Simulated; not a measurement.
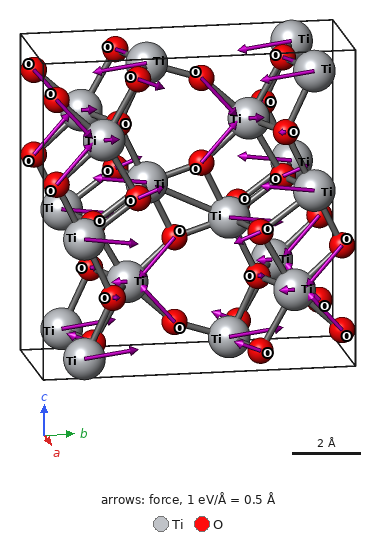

Starting geometry of crystalline Ti3O5 (set up in Cmcm) with the computed forces as purple arrows. The picture is a ball-and-stick view of the conventional cell (2 times the calculation's cell), seen slightly off an axis. Lengths and directions refer to the drawn axes.

These are results of DFT, PBE, plane-wave PAW, default files, scalar-relativistic, frozen cores, not measurements.

Input
```yaml
crystal:
  lattice:
    - [1.8735, -4.7325, 0.0]
    - [1.8735, 4.7325, 0.0]
    - [0.0, 0.0, 9.715]
  atoms:
    - { symbol: Ti, position: [0.868, 0.132, 0.061] }
    - { symbol: Ti, position: [0.132, 0.868, 0.561] }
    - { symbol: Ti, position: [0.132, 0.868, 0.939] }
    - { symbol: Ti, position: [0.868, 0.132, 0.439] }
    - { symbol: Ti, position: [0.805, 0.195, 0.75] }
    - { symbol: Ti, position: [0.195, 0.805, 0.25] }
    - { symbol: O, position: [0.696, 0.304, 0.562] }
    - { symbol: O, position: [0.304, 0.696, 0.062] }
    - { symbol: O, position: [0.304, 0.696, 0.438] }
    - { symbol: O, position: [0.696, 0.304, 0.938] }
    - { symbol: O, position: [0.957, 0.043, 0.616] }
    - { symbol: O, position: [0.043, 0.957, 0.116] }
    - { symbol: O, position: [0.043, 0.957, 0.384] }
    - { symbol: O, position: [0.957, 0.043, 0.884] }
    - { symbol: O, position: [0.223, 0.777, 0.75] }
    - { symbol: O, position: [0.777, 0.223, 0.25] }
kpoints:
  mp_grid: { grid: [10, 10, 4] }
scf:
  occupations: { method: fermi_dirac, width: 0.05 }
hamiltonian:
  xc: pbe
  pseudopotentials: { kind: paw, frozen_core: stored }
output:
  forces: true
  stress: true
  populations: true
  efg: { quadrupole_moments_barn: { Ti: 0.247, O: -0.02558 } }
relax:
  f_tol: 0.02
  max_steps: 60
```

Run as
```bash
dft run input.yaml --threads 1 --pin off --max-ram 3072MiB --backend cpu --events-out ev --progress --plain --runs-dir out
```

Q: Is this structure relaxed? If not, where do the atoms go?

A: It isn't relaxed: the largest force vector, on Ti atoms, is 3.33 eV/Å. The final displacements follow the starting forces only in part (cosine between the two patterns 0.59). After 7 accepted moves (8 points after the start) the energy has fallen by 102 meV per atom. Largest force component: 3.3 eV/Å at the start, 0.0071 eV/Å at the end. 1 step only repeated the SCF at the same geometry. The largest moves, 0.21 Å, are those of O7, O8, O9 and O10. O10 goes roughly along +b. Largest moves by element: O 0.21 Å, Ti 0.10 Å. The cell doesn't change. Some distances before and after: Ti1–O10 2.019 → 2.173 Å, Ti1–O12 1.740 → 1.852 Å, Ti5–O10 2.098 → 2.172 Å, Ti5–O15 2.028 → 1.957 Å. Among the angles between lasting bonds that change: Ti2–O7–Ti2 144.2° → 155.8°, O16–Ti6–O16 135.0° → 146.5°, Ti5–O15–Ti5 135.0° → 146.5°. The space group stays Cmcm (No. 63).

Timing: the run behind this (16 atoms in its input) took 18 min on one thread of Arm Neoverse N1, with a peak memory of 1.2 GiB. The host was shared, so the time is rough. The program was a development build.
